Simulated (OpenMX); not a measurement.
System: PbF₂ (space group Fm-3m).

Computed with OpenMX 3.8.5: DFT in numerical atomic orbitals with pseudopotentials, no spin polarisation; energies at scaled volumes of the given cell, shape and fractions fixed, counted from the fit's minimum, third-order Birch-Murnaghan fit. All runs: no spin polarisation.

- k mesh: 9×9×9
- occupations: Fermi–Dirac
- smearing width: 0.05 eV

Settings that differ: PBE: potentials OpenMX-2013-PBE-set; LDA: potentials OpenMX-2013-LDA-set.

Predict the energy against volume, with one curve for each functional. The cases: PBE; LDA.

The fitted equilibrium volumes, smallest first, are LDA 16.543, PBE 18.223 Å³/atom. The fitted bulk moduli, smallest first, are PBE 65.6, LDA 88.8 GPa.

PBE:
```
volume (Å³/atom)  energy (meV/atom)
           16.31              50.94
           16.66              32.72
           17.01              19.04
           17.35               9.34
           17.70               3.24
           18.05               0.35
           18.39               0.33
```

LDA:
```
volume (Å³/atom)  energy (meV/atom)
           16.31               0.93
           16.66               0.20
           17.01               3.42
           17.35              10.03
           17.70              19.61
           18.05              31.91
           18.39              46.55
```

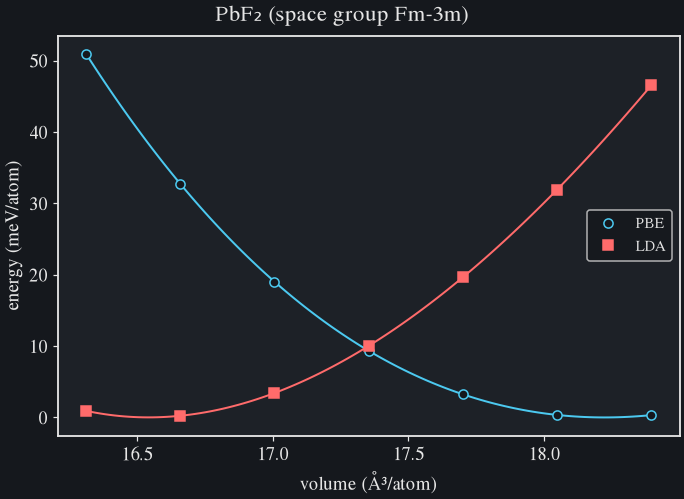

Limits of the calculation: few d functions beyond semicore; spin-orbit coupling left out, heavy elements.

Wall times with 3 atoms in the input, where recorded: PBE single point (7 runs), 96 s to 2 min each on one thread of Arm Neoverse V2; LDA single point (7 runs), 3.4 to 4.8 min each on one thread of AMD EPYC 7R43 (Zen 3). Launch command: `openmx PbF2.dat -nt 1 > PbF2.std`. The times give a sense of scale, and aren't a controlled comparison. The hosts were shared with other jobs, which can slow a run.
